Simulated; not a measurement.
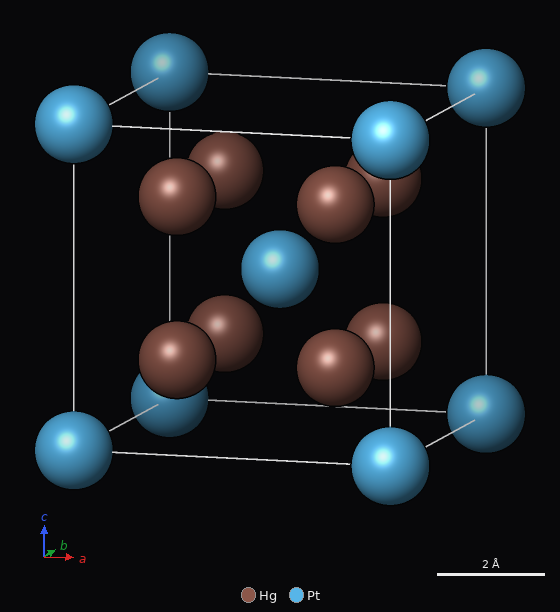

The starting point is crystalline Hg$_{4}$Pt (set up in Im-3m). A spheres-only model of the conventional cell (2 times the calculation's cell), seen slightly off an axis. Lengths and directions refer to the drawn axes.

All numbers below come from DFT PBEsol, scalar-relativistic, plane waves, PAW. Set-up: plane-wave cutoff 420 eV; k-point mesh 8 × 8 × 8; occupations gaussian; smearing width 0.1 eV; no spin polarisation.

Now this is done to it. All lengths are scaled by −1.0 % (volume −3.0 %), the atoms keeping their fractional coordinates. No relaxation follows.

Q: What does the calculation give for the changed structure?

A: It costs 5.9 meV per atom. The pressure goes from 0.0 to 2.7 GPa. All forces vanish by symmetry. Both are metals. Near-neighbour distances before and after: Hg–Pt 2.697 → 2.670 Å. The space group stays Im-3m (No. 229).

Cost: of two timed runs behind this (PBEsol single point; inputs of 5 atoms), the shorter took 8.7 s of wall time and the longer 67 s, on one thread of Arm Neoverse V2. The hosts were shared, and the program was a development build.
